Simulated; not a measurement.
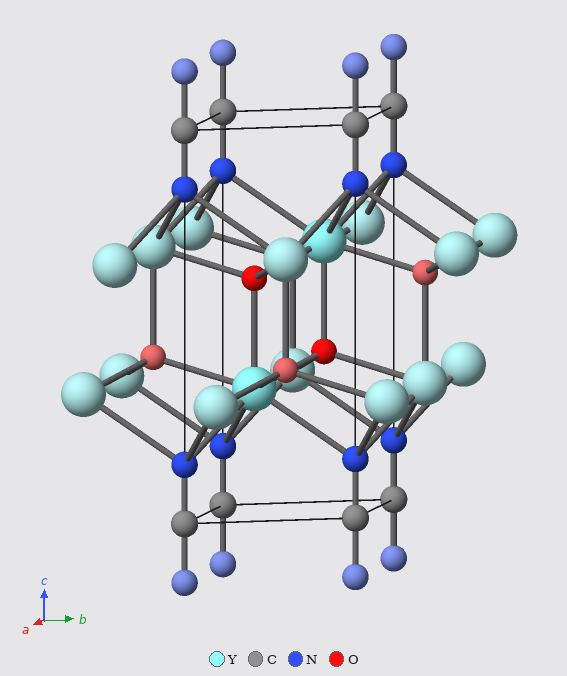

View slightly off an axis, drawn as a ball-and-stick model. The lines enclose the conventional unit cell; boundary atoms appear with their images. Outside the box, the atoms bonded to those within are drawn, in fainter colours.

Y2CN2O2, space group P-3m1 (No. 164), a = 3.707 Å, b = 3.707 Å, c = 8.181 Å, α = 90.00°, β = 90.00°, γ = 120.00°. The structure was taken from a structure listed in the Materials Project. Earlier steps of the study, as a rule a relaxation of our own, may have changed the cell and positions, so they can lie some per cent off the listed ones. An electronic-structure calculation with the program was run on it.

This one geometry was computed with an electronic-structure code (DFT, plane waves, PAW) at five levels of theory: PBE0, PBE, PBE with spin-orbit coupling, r2SCAN and HSE06. It was relaxed beforehand with r2SCAN.

Which level gives the highest pressure at this volume, and what does that say about its equilibrium volume?

Highest: PBE (2.5 GPa) and PBE with spin-orbit coupling (2.5 GPa), which points to the largest equilibrium volume. Lowest, with the smallest volume: PBE0 (-1.1 GPa) and HSE06 (-1.1 GPa). Levels within 0.5 GPa of each other can't be told apart.

How does the band gap change with the level of theory?

PBE with spin-orbit coupling: a gap of 4.03 eV, direct; PBE: a gap of 4.05 eV, indirect, though the smallest direct gap is only 3 meV larger; r2SCAN: a gap of 4.37 eV, indirect; HSE06: a gap of 5.21 eV, indirect, though the smallest direct gap is only 4 meV larger; PBE0: a gap of 5.94 eV, indirect, though the smallest direct gap is only 5 meV larger.

Collect the results in a table.

| level | cutoff (eV) | k-mesh of the run's cell | gap (eV) | pressure (GPa) |
| --- | --- | --- | --- | --- |
| PBE0 | 420 | 6×6×2 | 5.94 | -1.1 |
| PBE | 420 | 12×12×4 | 4.05 | 2.5 |
| PBE with spin-orbit coupling | 420 | 12×12×4 | 4.03 | 2.5 |
| r2SCAN | 500 | 12×12×4 | 4.37 | 0.0 |
| HSE06 | 420 | 6×6×2 | 5.21 | -1.1 |

Gaps are taken on the k-mesh, the band path or extra points of each run.

Timing: 5 timed runs behind this (inputs of 7 atoms) took 5.3 to 72 s of wall time each (median 31 s), on 4 threads of Arm Neoverse V1. For example: PBE band structure, 5.3 s; r2SCAN single point, 8.6 s; PBE0 single point, 71 s; HSE06 single point, 72 s. Launch command: `dft run input.yaml --threads 4 --pin off --max-ram 5529MiB --backend cpu --events-out ev --progress --plain --runs-dir out`. Each time covers all that its run computed. The hosts were shared, and the program was a development build.
